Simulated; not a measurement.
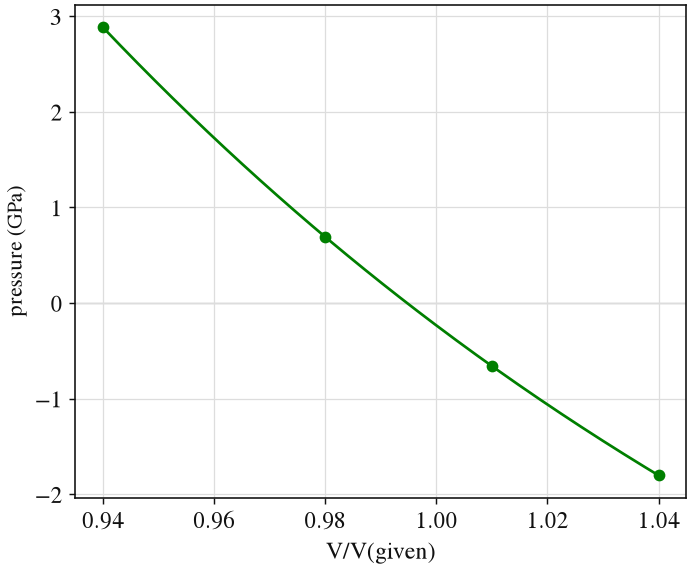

The plot gives the computed pressure against V/V(given) for TePb, space group Fm-3m (No. 225).

The given structure:
```cif
data_structure
_symmetry_space_group_name_H-M 'P 1'
_symmetry_Int_Tables_number 1
_cell_length_a 4.5637
_cell_length_b 4.5637
_cell_length_c 4.5637
_cell_angle_alpha 60.000
_cell_angle_beta 60.000
_cell_angle_gamma 60.000
_cell_volume 67.21
loop_
_atom_site_label
_atom_site_type_symbol
_atom_site_fract_x
_atom_site_fract_y
_atom_site_fract_z
_atom_site_occupancy
Te1 Te 0.50000 0.50000 0.50000 1
Pb1 Pb 0.00000 0.00000 0.00000 1
```

How it was computed, with an electronic-structure code: periodic Kohn-Sham DFT of a crystal at fixed atoms, scaled to the stated factor times the given cell; pressure positive in compression. Level: PBEsol, no spin-orbit coupling.

```json
{"setting": "method", "value": "frozen-core PAW"}
{"setting": "relativity", "value": "scalar"}
{"setting": "k mesh", "value": "10×10×10"}
{"setting": "occupations", "value": "Fermi–Dirac"}
{"setting": "smearing width", "value": "0.03 eV"}
{"setting": "wave cutoff", "value": "420 eV"}
{"setting": "PAW set", "value": "soft_2"}
```

V(given) is 33.60 Å³/atom.

How does the pressure vary with V/V(given)?

Answer. It falls from 2.885 GPa at V/V(given) 0.94 to −1.804 GPa at 1.04, and changes sign near 1.00.

Limits of the calculation: PAW files made with PBE; no spin-orbit coupling on heavy atoms.

Cost: 4 timed runs behind this (inputs of 2 atoms) took 6.1 to 6.5 s of wall time each, on one thread of Arm Neoverse V1. Launch command: `dft run input.yaml --threads 1 --pin off --max-ram 3072MiB --backend cpu --events-out ev --progress --plain --runs-dir out`. The hosts were shared with other jobs. The program was a development build.
